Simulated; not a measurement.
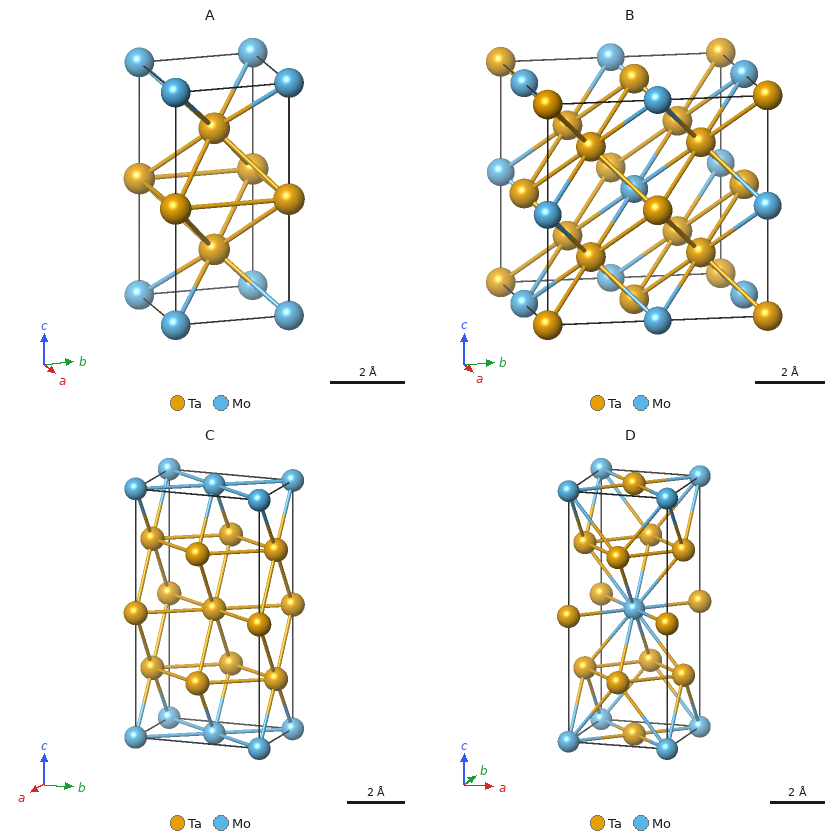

Four structures of Ta3Mo, each relaxed to rest (conventional cells in solid outline, small ones repeated, each panel with its own scale). Method: DFT PBE, scalar-relativistic, plane waves, PAW, without spin polarisation.

### Give the type and space group of each panel.

A: 4 atoms a cell on a primitive tetragonal lattice, P4/mmm; B: D0₃ (BiF₃ or Fe₃Al type), Fm-3m; C: 8 atoms a cell on a base-centred orthorhombic lattice, Cmmm; D: 8 atoms a cell on a body-centred tetragonal lattice, I4/mmm.

### Rank them by energy, lowest first.

A, then B (+30 meV/atom), C (+41 meV/atom) and D (+238 meV/atom), energies at zero smearing.

### Collect the results in a table.

| panel | structure | E − E(lowest) (meV/atom) | volume (Å³/atom) | gap (eV) |
| --- | --- | --- | --- | --- |
| A | P4/mmm | 0 | 17.6 | metal |
| B | Fm-3m | 30 | 17.5 | metal |
| C | Cmmm | 41 | 17.6 | metal |
| D | I4/mmm | 238 | 17.9 | metal |

Some of these may be structure types tried for this composition rather than known phases, and the most stable form need not be among them. Gaps are taken on the k-mesh, the band path or extra points of each run.

Run times: 4 timed runs behind this (PBE cell relaxation; inputs of 4 atoms) needed 25 s to 4 min of wall time each, on 1 to 2 threads of Arm Neoverse V2 or Intel Xeon at 2.5 GHz (Skylake/Cascade Lake), where recorded. Some hosts were shared, and the program was a development build.
